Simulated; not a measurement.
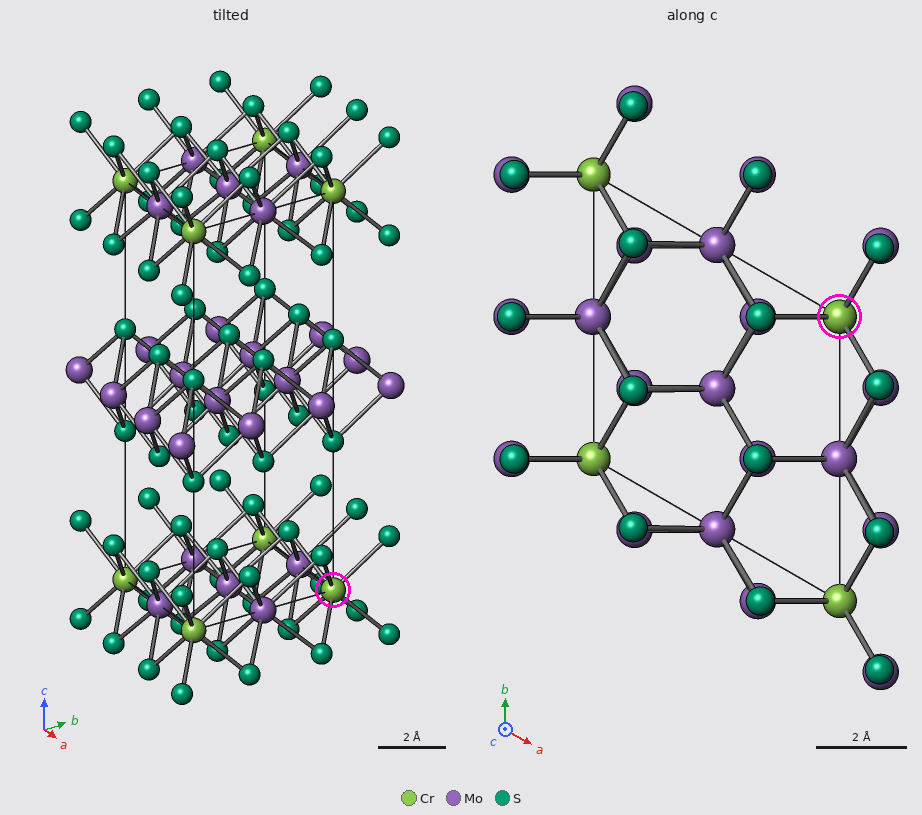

An orthographic ball-and-stick view of the structure, slightly off an axis and along the c axis. Thin lines show the simulation cell, with boundary atoms drawn in all their periodic places. Atoms just outside the outline that bond to atoms inside are added.

The cell is given by a = 6.34 Å, b = 6.34 Å, c = 12.32 Å, α = 90.00°, β = 90.00°, γ = 120.00°.

Sticks join Cr–S up to 2.94 Å, Mo–S up to 3.03 Å (cut-off distances).

The composition is CrMo7S16.

What surrounds each Mo atom?

Six S in a trigonal prismatic arrangement at about 2.4 Å. Some metal-metal contacts may not be counted.

Give the element and the coordination of the marked atom.

It is the only chromium atom in the cell, bonded to six S in a trigonal prismatic arrangement at about 2.3 Å.

Describe the connectivity.

The contacts within bonding distance build CrMo3S8 and MoS2 layers parallel to (001).

Starting structure: a structure as deposited in the Crystallography Open Database, repeated into a supercell with a point defect put in. The atoms were relaxed in a fixed cell with DFT, PBE, plane-wave PAW, scalar-relativistic.

Cost: the run behind this (24 atoms in its input) needed 3.2 min on 4 threads of Intel Xeon Platinum 8259CL (Skylake/Cascade Lake), with a peak memory of 2.1 GiB. Command: `dft run input.yaml --threads 4 --pin off --max-ram 8192MiB --backend cpu --events-out ev --progress --plain --runs-dir out`. The host was shared, so the time is rough. The program was a development build.
